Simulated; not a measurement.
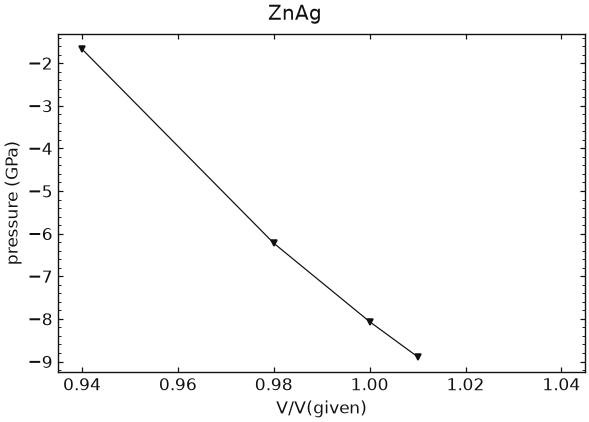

The figure shows the pressure against V/V(given) for ZnAg, space group Pm-3m (No. 221).

Cell as given: a = 3.156 Å, b = 3.156 Å, c = 3.156 Å, α = 90.00°, β = 90.00°, γ = 90.00°; 2 atoms.

Computed with an electronic-structure code: periodic Kohn-Sham DFT of a crystal at fixed atoms, scaled to the stated factor times the given cell; pressure positive in compression. Level: LDA.

method all-electron PAW; relativity scalar; k mesh 12×12×12; occupations Fermi–Dirac; smearing width 0.03 eV; nucleus Gaussian.

V(given) is 15.72 Å³/atom.

The point at V/V(given) 1.04 is left out of the plot. What does the calculation give there?

```json
{"V/V(given)": "1.04", "pressure (GPa)": "-11.033"}
```

Keep in mind: the volumes run don't bracket the minimum of the energy, so any equilibrium value is extrapolated.

Time and hardware: 5 timed runs behind this (inputs of 2 atoms) needed 8.4 to 17 s of wall time each (median 14 s), on one thread of Intel Xeon 6975P-C (Granite Rapids). The hosts were shared, so the times are rough. The program was a development build.
